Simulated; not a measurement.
## Cu3N: Wannier-function calculation (part 1 of 2)

System: Cu3N (4 atoms in the cell).
Method: maximally localised Wannier functions of r2SCAN bands, plane waves, PAW, no spin polarisation.

The structure derives from an entry of the Crystallography Open Database. The geometry comes from this level: r2SCAN. It belongs to a series of runs on one base structure; here: metal d and anion p. Figures and captions count atoms from 1; the log counts them from 0 in places.

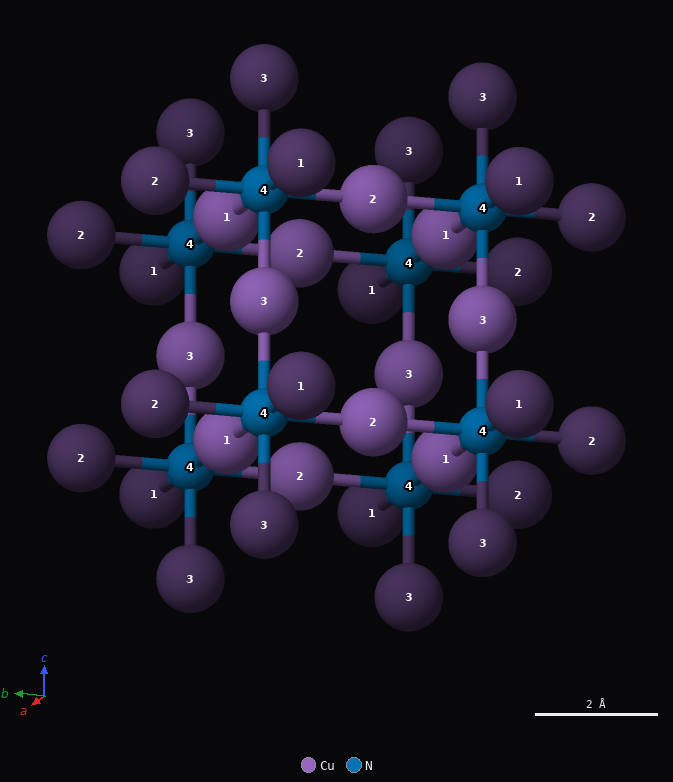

The structure as given in the input (ball-and-stick view of the cell of the calculation, seen at an oblique angle; neighbours outside the cell are drawn fainter; atoms are numbered from 1 in the order of the input). An atom can appear more than once, as a periodic image.

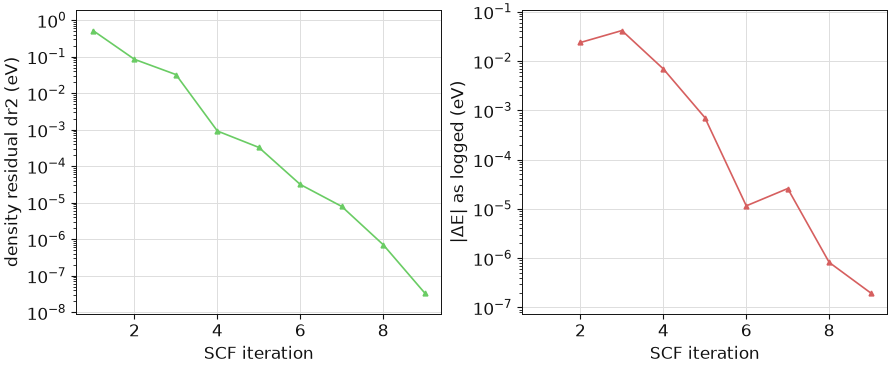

Convergence of the self-consistent field: density residual dr2 and size of the energy change against the SCF iteration. The residual falls at every step.

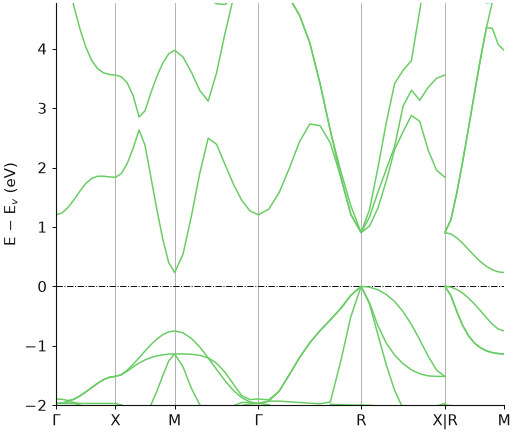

Band structure along Γ–X–M–Γ–R–X|R–M, with energies from the valence-band top. There is a gap of 0.23 eV on this path, indirect, from R to M.

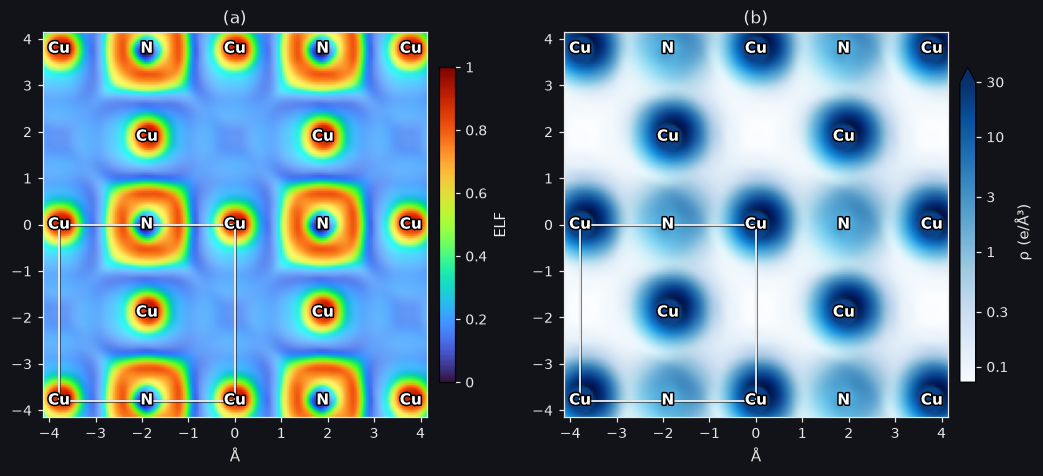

(a) ELF; (b) valence electron density on the (010) plane of the conventional cell. Cu–N (1.89 Å): ρ is about 0.81 e/Å³ halfway; the ELF is about 0.30 at the midpoint. Away from the nuclei the density in this plane falls to 0.07 e/Å³ at its lowest. The strong features right at Cu lie inside the PAW spheres (semicore, d or f shells) and say nothing about bonding. In a PAW calculation such maps are meaningful between the atoms, not at the nuclei.

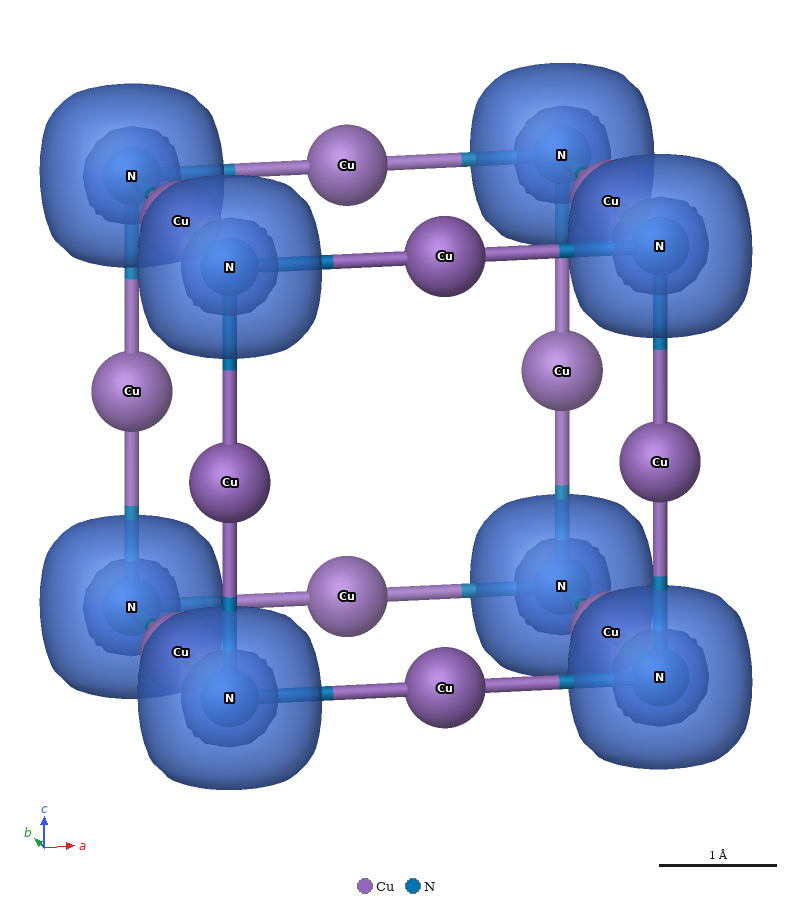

Isosurface of the electron localisation function at 0.65 (blue), seen slightly off an axis. Only the valence region is drawn (cores and ρ < 0.01 e/Å³ removed). Sticks mark near contacts. The outline is the cell set on symmetry axes. Profiles from the grid: Cu–N (1.89 Å): the ELF is about 0.30 at the midpoint.

The input that produced these results follows, with the program's output.

**Input file**
```yaml
crystal:
  lattice:
    - [3.7893700625, 0.0, 0.0]
    - [0.0, 3.7893700625, 0.0]
    - [0.0, 0.0, 3.7893700625]
  atoms:
    - { symbol: Cu, position: [0.5, 0.0, 0.0] }
    - { symbol: Cu, position: [0.0, 0.5, 0.0] }
    - { symbol: Cu, position: [0.0, 0.0, 0.5] }
    - { symbol: "N", position: [0.0, 0.0, 0.0] }
kpoints:
  mp_grid: { grid: [6, 6, 6] }
  band_path:
    path:
      - [[0.0, 0.0, 0.0], [1.895448506692e-51, 0.5, -2.964764896782e-35], [0.5, 0.5, -1.69415136959e-35], [0.0, 0.0, 0.0], [0.5, 0.5, 0.5], [1.895448506692e-51, 0.5, -2.964764896782e-35]]
      - [[0.5, 0.5, 0.5], [0.5, 0.5, -1.69415136959e-35]]
    npoints: 10
hamiltonian:
  xc: r2scan
scf:
  occupations: { method: fermi_dirac, width: 0.02 }
  n_extra_bands: 6
output:
  forces: false
  stress: false
  eigenvalues: true
  wannier:
    kmesh: [4, 4, 4]
    projections: [{ species: Cu, l: d, shell: 3 }, { species: "N", l: p, shell: 2 }]
    minimise: true
    write_hr: true
    conv_tol: 1.0e-08
    max_iter: 3000
  write_density: true
  write_potential: true
  elf: true
  volumetric_format: npy
```

**File wannier.win**
```
! dft wannier90 interface
! projections by site (counted from 0) and shell: 0 3D, 1 3D, 2 3D, 3 2P
! states of the run's bands (counted from 1): 14-31
! their least projectability: 0.4476
num_bands = 18
num_wann  = 18
num_iter  = 2000
conv_tol = 1e-8
conv_window = 5
guiding_centres = true
write_hr = true

begin unit_cell_cart
Ang
             3.7893700625                      0.0                      0.0
                      0.0             3.7893700625                      0.0
                      0.0                      0.0             3.7893700625
end unit_cell_cart

begin atoms_frac
Cu                       0.5                      0.0                      0.0
Cu                       0.0                      0.5                      0.0
Cu                       0.0                      0.0                      0.5
N                        0.0                      0.0                      0.0
end atoms_frac

mp_grid = 4 4 4
```

Command:
```bash
dft run input.yaml --threads 4 --pin off --max-ram 3686MiB --backend cpu --events-out ev --progress --plain --runs-dir out
```

**The program's output**
```
scf.n_extra_bands = 6 over 31 filled bands (N_el = 62.0): the run solves 37 bands
Engine: dft, aarch64-unknown-linux-gnu
Pseudopotentials: kind: paw
Pseudopotential: Cu, paw, valence charge 19, recommended cutoff 500 eV (meta_gga), Cu.paw
Pseudopotential: N, paw, valence charge 5, recommended cutoff 500 eV (meta_gga), N.paw
Functional definition: r2SCAN
  parameter k0 = 0.174
  parameter k1 = 0.065
  parameter a1 = 4.9479
  exchange = r2scan_x(k0 = k0, k1 = k1, a1 = a1)
  correlation = r2scan_c
Crystal: 4 atoms, lattice volume = 54.413 Å³
Basis set: ecut = 500 eV, 1357 PW (Γ), exchange–correlation on 120×120×120 points (64 copies of the dense FFT grid, shifted against one another)
Bands: 37, of which v1, the nominal top of the filled ones, is band 31 counted from 1 (30 counted from 0)
Symmetry: 48 space group operations
Space group: Pm-3m (ITA 221), of the structure as read, at distance tolerance 3.8e-5 Å
k-points: 20 of 216
Non-local potential: Cu, projectors of the file, l = 0: 3, l = 1: 2, l = 2: 3, l = 3: 1
Non-local potential: N, projectors of the file, l = 0: 2, l = 1: 2, l = 2: 1
PAW form: soft (Blöchl's): semilocal exchange-correlation on the pseudo side does not see the compensation charge
PAW frozen core: Cu, regenerated for the run's functional (the file was generated under x = pbe(κ = 0.804, μ = 0.2195149727645171), c = pbe(β = 0.06672455060314922))
PAW frozen core: N, regenerated for the run's functional (the file was generated under x = pbe(κ = 0.804, μ = 0.2195149727645171), c = pbe(β = 0.06672455060314922))
PAW one-centre angular grid: Cu, 590 points (default); XC on 160 Gauss nodes
PAW one-centre angular grid: N, 302 points (default); XC on 160 Gauss nodes
Initial density: superposition of atomic densities (neutral atoms: chi_scale 0, normalization atom), corrected by the library's trained network
Initial wavefunctions: pseudopotential atomic-orbital guess
Functional: x = r2scan, c = r2scan; τ floored in thin density (d = 2e-4 eV/Å³)
```

Time and hardware: the run behind this (4 atoms in its input) took 4.5 s on 4 threads of Arm Neoverse V2, with a peak memory of 0.46 GiB. The host was shared, and the program was a development build.
